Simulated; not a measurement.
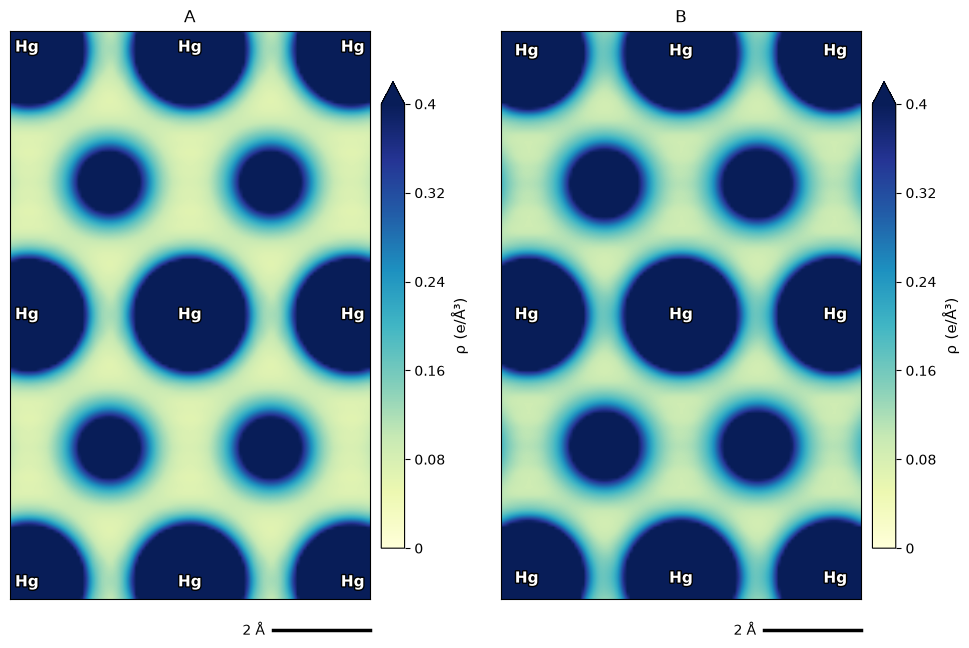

Hg. The valence charge density (pseudo) of two cells that differ in size and shape, on the (100) plane of each (indices in the axes of the calculation cell), at one length scale and on one colour scale: A has 26.8 Å³ an atom and B 23.7.

Theory: DFT PBE+D3(BJ), scalar-relativistic, plane waves, PAW.

Core electrons are frozen (PAW), and the valence fields are smoothed inside the atomic spheres.

The larger cell:

```
Hg
1.0
     3.35126    0.00000    0.00000
    -1.67563    2.90228    0.00000
     0.00000    0.00000    5.50076
Hg
2
Direct
  0.66667 0.33333 0.75000
  0.33333 0.66667 0.25000
```

The smaller cell: a = 3.174 Å, b = 3.174 Å, c = 5.424 Å, α = 90.00°, β = 90.00°, γ = 120.00°.

Q: What changes from the larger cell to the smaller?

A: From the larger cell to the smaller, the shortest Hg–Hg contact goes from 3.35 to 3.17 Å, and the density at its midpoint from 0.12 to 0.17 e/Å³; the pressure goes from −0.6 to 1.8 GPa.

Of two timed runs behind this (PBE+D3(BJ) single point; inputs of 2 atoms), the shorter needed 13 s of wall time and the longer 14 s, on one thread of Arm Neoverse V1. The hosts were shared, so the times are rough. The program was a development build.
